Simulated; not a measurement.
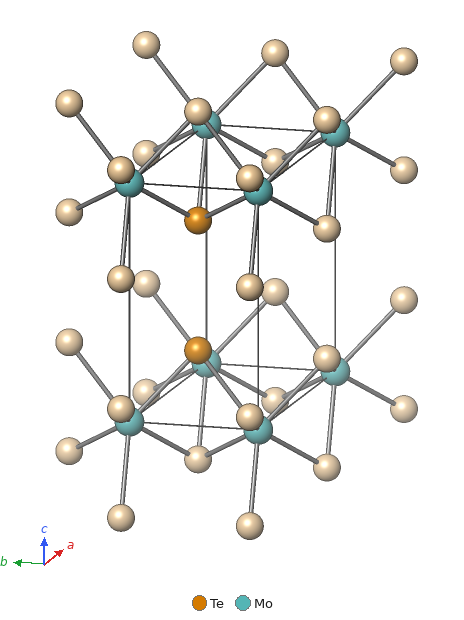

The figure gives a ball-and-stick picture of the atoms, viewed from a general direction. The edges of the conventional unit cell are marked. The first bonded neighbours in the surrounding cells are also shown, in fainter colours.

The box has a = 3.54 Å, b = 3.54 Å, c = 7.87 Å, α = 90.00°, β = 90.00°, γ = 120.00°.

**Formula?**

Te$_{2}$Mo. The cell holds 2 Te, 1 Mo, counting shared atoms by their share.

**Determine the space group.**

P-6m2 (No. 187), with Te on 2h and Mo on 1a.

**Describe the environment of the Te atoms.**

Three Mo in a trigonal pyramidal arrangement at about 2.7 Å.

**To which atoms is each Mo bonded?**

Each Mo has six Te in a trigonal prismatic arrangement at about 2.7 Å.

**Describe the bonded network.**

The contacts within bonding distance build Te2Mo layers parallel to (001).

The initial geometry was a structure listed in the Materials Project. It was relaxed with the program, DFT r2SCAN, scalar-relativistic, plane waves, PAW under a constraint or pressure on the cell, so some stress remains.

Run time: the run behind this (3 atoms in its input) took 6.5 min of wall time on one thread of Intel Xeon 6975P-C (Granite Rapids), with a peak memory of 0.87 GiB. The host was shared, so the time is rough. The program was a development build.
